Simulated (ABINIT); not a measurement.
System: GeSe, space group Pnma (No. 62), 8 atoms in the cell.

```
Se Ge
1.0
    10.79000    0.00000    0.00000
     0.00000    3.82000    0.00000
     0.00000    0.00000    4.38000
Se Ge
4 4
Direct
  0.14800 0.25000 0.50300
  0.64800 0.25000 0.99700
  0.35200 0.75000 0.00300
  0.85200 0.75000 0.49700
  0.87900 0.25000 0.10600
  0.37900 0.25000 0.39400
  0.62100 0.75000 0.60600
  0.12100 0.75000 0.89400
```

Level of theory: PBEsol, JTH PAW PBE v2.0, no spin polarisation, no spin-orbit coupling, 3×6×5 k mesh, 599 eV cutoff, Fermi-Dirac smearing of 0.05 eV; code ABINIT 10.8.3 (patched build).

Predict the main features of the band structure. The path is Γ–X–S–Y–Γ–Z–U–R–T–Z.

The bands leave a gap. The gap along this path is 0.57 eV and indirect, from the valence-band top between Y and Γ to the conduction-band bottom at Γ; the smallest direct gap is 0.67 eV, at Γ. The top valence band spans 1.6 eV and the lowest conduction band 2.3 eV. The direct gaps are 2.68 eV at Z, 1.70 eV at Y and 4.00 eV at R.

The PAW data sets were made with another functional. Spin-orbit coupling is left out, which matters for Se and Ge. LDA, GGA and most meta-GGA functionals understate gaps. In reduced coordinates of the cell that was run, X is (0, 0.5, 0), S is (0, 0.5, 0.5), Y is (0, 0, 0.5), Z is (0.5, 0, 0), U is (0.5, 0.5, 0), R is (0.5, 0.5, 0.5) and T is (0.5, 0, 0.5).

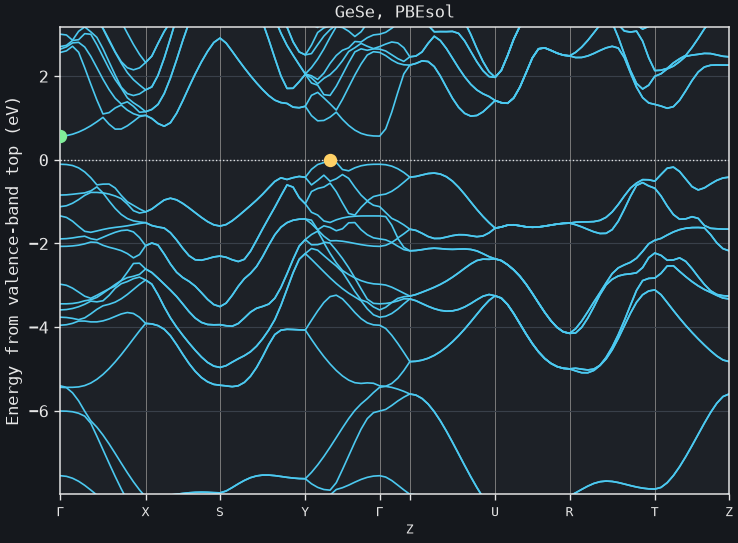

Band structure. Energies are counted from the top of the valence band. The path runs straight from each named point to the next.

Time and hardware: the PBEsol band structure behind this (8 atoms in its input) took 27 min on one thread of Arm Neoverse V1. Launch command: `abinit run.abi > log 2>&1`. The host was shared, so the time is rough.
